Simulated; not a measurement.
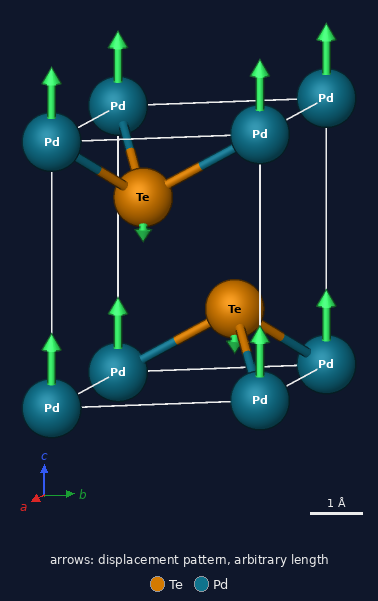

Normal modes of a crystal of Te2Pd, at the zone centre. The optical levels lie at 72 (×2), 122, 162, 171 (×2) cm⁻¹. One mode is drawn. The green arrows give the relative displacements of the atoms. Style: ball-and-stick. Shown: the cell of the calculation, slightly off an axis.

Level of theory: DFT PBE, scalar-relativistic, plane waves, PAW. (plane-wave cutoff 420 eV; k-point mesh 12 × 12 × 10; occupations fermi dirac; smearing width 0.15 eV; no spin polarisation)

The frequencies depend somewhat on the k-mesh and the smearing.

> Which of these frequencies is the drawn mode's?

The level at 162 cm⁻¹. This is the A₂u mode, optical level 3 of 4, counted from below, infrared-active by symmetry. The Pd sublattice moves against the Te sublattice, along c; the kinetic energy is shared as Pd 71 %, Te 29 %. In this calculation the crystal has no gap, so free carriers would screen its infrared response.

Limits of the set-up: without a dispersion correction the spacing of layers or molecules that only dispersion holds together is unreliable.

Time and hardware: the PBE phonon run behind this took 23 min (wall time) on one thread of AMD EPYC 7R43 (Zen 3), with a peak memory of 1.8 GiB. Launch command: `dft run input.yaml --threads 1 --pin off --max-ram 2560MiB --backend cpu --events-out ev --progress --plain --runs-dir out`. The host was shared with other jobs. The program was a development build.
